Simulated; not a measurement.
# Single-point calculation of PdTe$_{2}$

PdTe$_{2}$ (P-3m1, 3 atoms in the cell), set up with DFT, pw91, plane waves, PAW.

The structure derives from an entry of the Crystallography Open Database. The geometry comes from this level: r2scan-rvv10.

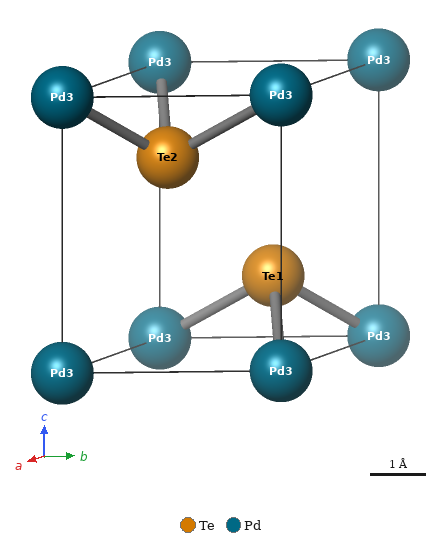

The structure (ball-and-stick view of the cell of the calculation, seen slightly off an axis; atoms are numbered from 1 in the order of the input). Near neighbours in the crystal (not all of them lie inside the picture): Te has 3 Pd at 2.71 Å; Pd has 6 Te at 2.71 Å.

## The input
```yaml
crystal:
  lattice:
    - [4.0536264062, 0.0, 0.0]
    - [-2.0268132031, 3.5105434452, 0.0]
    - [0.0, 0.0, 5.1831204993]
  atoms:
    - { symbol: Te, position: [0.3333333333, 0.6666666667, 0.2631558242] }
    - { symbol: Te, position: [0.6666666667, 0.3333333333, 0.7368441758] }
    - { symbol: Pd, position: [0.0, 0.0, 0.0] }
kpoints:
  mp_grid: { grid: [6, 6, 4] }
hamiltonian:
  xc: pw91
scf:
  occupations: { method: fermi_dirac, width: 0.02 }
  n_extra_bands: 4
output:
  forces: true
  stress: true
  eigenvalues: true
```

Launch command:
```bash
dft run input.yaml --threads 4 --pin off --max-ram 3686MiB --backend cpu --events-out ev --progress --plain --runs-dir out
```

## Log
```
Error: YAML parse error: error: line 13 column 7: hamiltonian.xc: unknown variant `pw91`, expected one of `lda`, `lda-pw`, `pw92`, `pbe`, `pbesol`, `rpbe`, `revpbe`, `blyp`, `pbe0`, `revpbe0`, `b3lyp`, `b3lyp5`, `hse06`, `wpbeh`, `hiss`, `lc_wpbe`, `cam_b3lyp`, `hf`, `r2scan`, `r2scanh`, `r2scan0`, `r2scan50`
  --> <input>:13:7
   |
11 |   mp_grid: { grid: [6, 6, 4] }
12 | hamiltonian:
13 |   xc: pw91
   |       ^ hamiltonian.xc: unknown variant `pw91`, expected one of `lda`, `lda-pw`, `pw92`, `pbe`, `pbesol`, `rpbe`, `revpbe`, `blyp`, `pbe0`, `revpbe0`, `b3lyp`, `b3lyp5`, `hse06`, `wpbeh`, `hiss`, `lc_wpbe`, `cam_b3lyp`, `hf`, `r2scan`, `r2scanh`, `r2scan0`, `r2scan50`
14 | scf:
15 |   occupations: { method: fermi_dirac, width: 0.02 }
   |
```

## What the run reported

```tsv
quantity	value
outcome	refused by the program
space group (tolerance 0.01 Å)	P-3m1 (164)
hardware	4 threads of Arm Neoverse V2, 24 GiB of memory available, shared host
```

Some settings of this run were drawn to be unusual or wrong. The program refused the input: “YAML parse error: error: line 13 column 7: hamiltonian.xc: unknown variant `pw91`, expected one of `lda`, `lda-pw`, `pw92`, `pbe`, `pbesol`, `rpbe`, `revpbe`, `blyp`, `pbe0`, `revpbe0`, `b3lyp`, `b3lyp5`, `hse06`, `wpbeh`, `hiss`, `lc_wpbe`, `cam_b3lyp`, `hf`, `r2scan`, `r2scanh`, `r2scan0`, `r2scan50` --> …”

Cost: the run behind this (3 atoms in its input) lasted 0.01 s of wall time on 4 threads of Arm Neoverse V2. The machine was shared with other jobs. The program was a development build.
